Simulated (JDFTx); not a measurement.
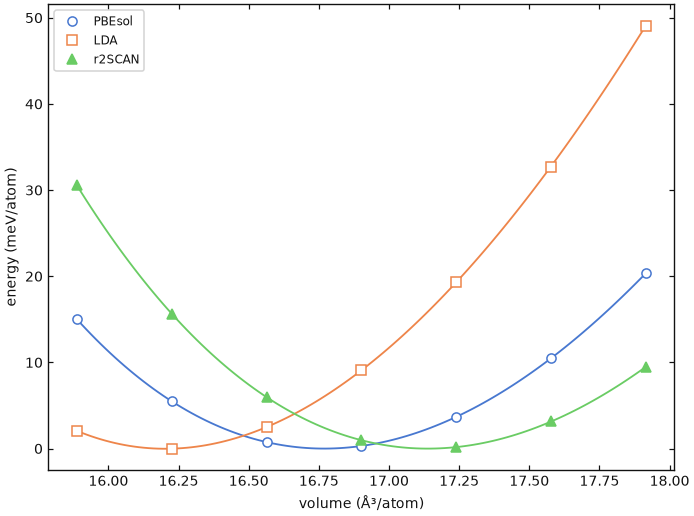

Plotted: energy against volume, with one curve for each functional, for SrO (space group Fm-3m).

Calculation (JDFTx 1.7.0 (patched build)): plane-wave DFT, no spin polarisation; energies at scaled volumes of the given cell, shape and fractions fixed, counted from the fit's minimum, third-order Birch-Murnaghan fit. All runs: no spin polarisation.

| setting | value |
| --- | --- |
| k mesh | 9×9×9 |
| occupations | Fermi–Dirac |
| smearing width | 0.05 eV |

Settings that differ: PBEsol: density cutoff 9140 eV, wave cutoff 1140 eV, potentials PseudoDojo-SR-PBEsol-0.4.1-standard; LDA: density cutoff 9140 eV, wave cutoff 1140 eV, potentials PseudoDojo-SR-LDA-0.4.1-standard; r2SCAN: density cutoff 10900 eV, wave cutoff 1360 eV, potentials SG15-PBE-1.2.

> Order the curves by fitted equilibrium volume, smallest first.

LDA 16.203, PBEsol 16.769, r2SCAN 17.138 Å³/atom.

Limits of the calculation: metagga forces on grid (r2SCAN).
